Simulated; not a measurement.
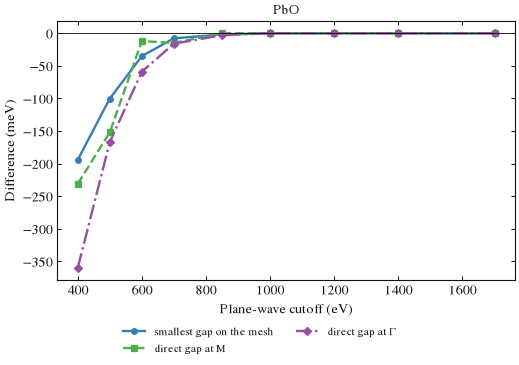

Gaps of PbO, space group P4/nmm, 4 atoms in the cell (a = 3.990 Å, c = 5.010 Å (tetragonal axes)) as the plane-wave cutoff is raised, all else fixed. The plot shows differences from the last run. Method: PBEsol, PseudoDojo standard (PBEsol files), no spin polarisation, no spin-orbit coupling, 6×6×5 k mesh, cold smearing of 0.05 eV.

How well are these gaps converged with the plane-wave cutoff?

Answer. The smallest gap on the mesh starts −194 meV from the last run and stays within 10 meV of it from 700 eV on. The direct gap at M starts −231 meV from the last run and stays within 10 meV of it from 850 eV on. The direct gap at Γ starts −360 meV from the last run and stays within 10 meV of it from 850 eV on.

| plane-wave cutoff | smallest gap on the mesh (eV) | direct gap at M (eV) | direct gap at Γ (eV) |
| --- | --- | --- | --- |
| 400 eV | 0.904 | 1.811 | 1.995 |
| 500 eV | 0.998 | 1.890 | 2.188 |
| 600 eV | 1.063 | 2.030 | 2.296 |
| 700 eV | 1.091 | 2.027 | 2.339 |
| 850 eV | 1.096 | 2.042 | 2.352 |
| 1000 eV | 1.098 | 2.042 | 2.355 |
| 1200 eV | 1.098 | 2.042 | 2.355 |
| 1400 eV | 1.098 | 2.042 | 2.355 |
| 1700 eV | 1.098 | 2.042 | 2.355 |

Spin-orbit coupling is left out, which matters for Pb.

Time and hardware: 9 timed runs behind this needed 4.7 to 27 s of wall time each (median 10 s), on 2 threads of Intel Xeon at 2.5 GHz (Skylake/Cascade Lake). Launch command: `dft run input.yaml --threads 2 --pin off --max-ram 5632MiB --backend cpu --events-out ev --progress --plain --runs-dir out`. The hosts were shared, and the program was a development build.
